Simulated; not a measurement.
```
CELL_PARAMETERS angstrom
3.04950 0.00000 0.00000
0.00000 3.04950 0.00000
0.00000 0.00000 14.14874
ATOMIC_POSITIONS crystal
Ru 0.00000 0.00000 0.39449
Ru 0.50000 0.50000 0.89449
Ru 0.50000 0.50000 0.10551
Ru 0.00000 0.00000 0.60551
Al 0.00000 0.00000 0.19379
Al 0.50000 0.50000 0.69379
Al 0.50000 0.50000 0.30621
Al 0.00000 0.00000 0.80621
Al 0.00000 0.00000 0.00000
Al 0.50000 0.50000 0.50000
```

Space group I4/mmm; a cell that goes back to a database of computed crystals (as listed there, or changed since), not necessarily the ambient phase.

Level of theory: Kohn-Sham DFT of a periodic cell, LDA, built-in PAW.

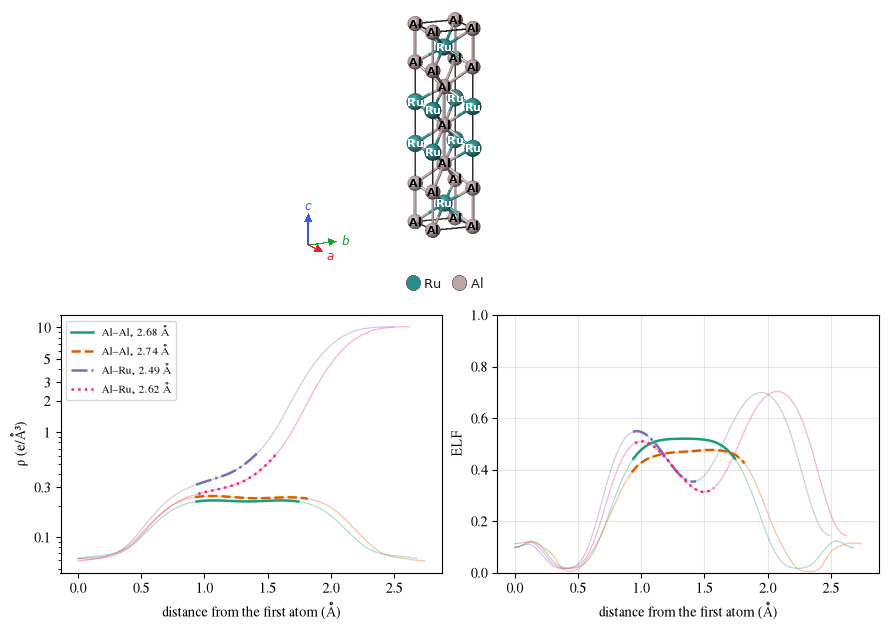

Al3Ru2. Valence pseudo-density and electron localisation function along straight lines between neighbouring atoms. Thin, pale parts lie inside the atomic spheres. The structure is drawn too.

Core electrons are frozen (PAW), and the valence fields are smoothed inside the atomic spheres.

> What can be read from the curves?

Al–Al (2.68 Å): ρ at the midpoint is about 0.22 e/Å³; the ELF reaches about 0.50 near the midpoint.
Al–Al (2.74 Å): the density is about 0.24 e/Å³ at the midpoint; the ELF is about 0.45 at the midpoint.
Al–Ru (2.49 Å): ρ is about 0.44 e/Å³ halfway; the ELF is about 0.40 at the midpoint.
Al–Ru (2.62 Å): ρ at the midpoint is about 0.34 e/Å³; the ELF is about 0.40 at the midpoint.

Time and hardware: a run of the LDA cell relaxation behind this (5 atoms in its input) took 42 s of wall time on 2 threads of Arm Neoverse V2, with a peak memory of 0.51 GiB. Launch command: `dft run input.yaml --threads 2 --pin off --max-ram 5632MiB --backend cpu --events-out ev --progress --plain --runs-dir out`. The host was shared, so the time is rough. The program was a development build.
